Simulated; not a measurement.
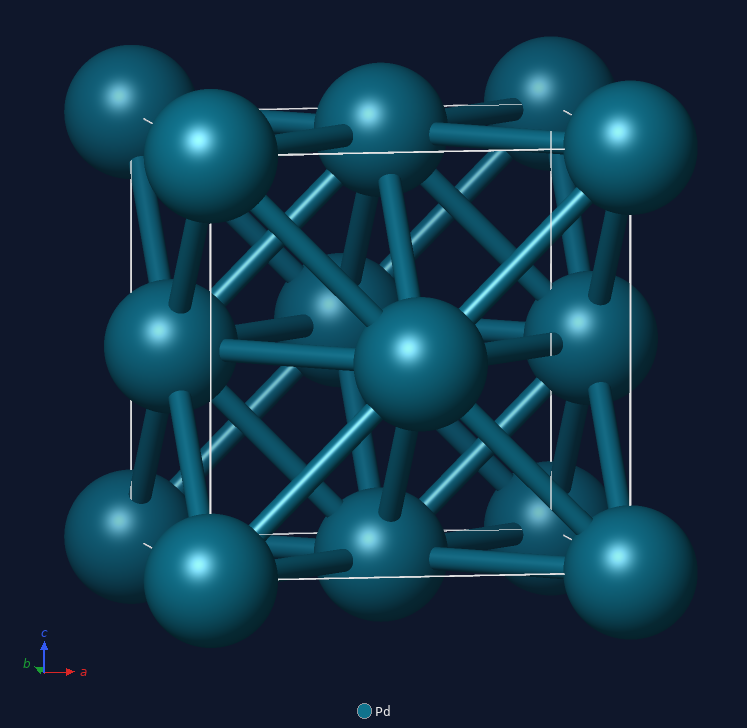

An orthographic ball-and-stick view of the structure, slightly off an axis. The lines enclose the conventional unit cell; boundary atoms appear with their images.

Cell parameters: a = 3.695 Å, b = 3.695 Å, c = 3.695 Å, α = 90.00°, β = 90.00°, γ = 90.00°.

The composition is Pd.

### To which lattice type does it belong?

Face-centred cubic.

### Which space group does it belong to?

Fm-3m (No. 225), with Pd on 4a.

### Identify the structure type.

Face-centred cubic (Cu type).

The initial geometry was a structure as deposited in the Crystallography Open Database. The cell was then strained or its atoms displaced on purpose. It was the input of a calculation with the program.

At this level of theory the cell isn't at rest (compressed, at 56 GPa), so its distances can differ from those at equilibrium, the more so the softer the solid.

Run time: the PBE single point behind this took 4.2 s of wall time on one thread (processor not recorded). The program was a development build.
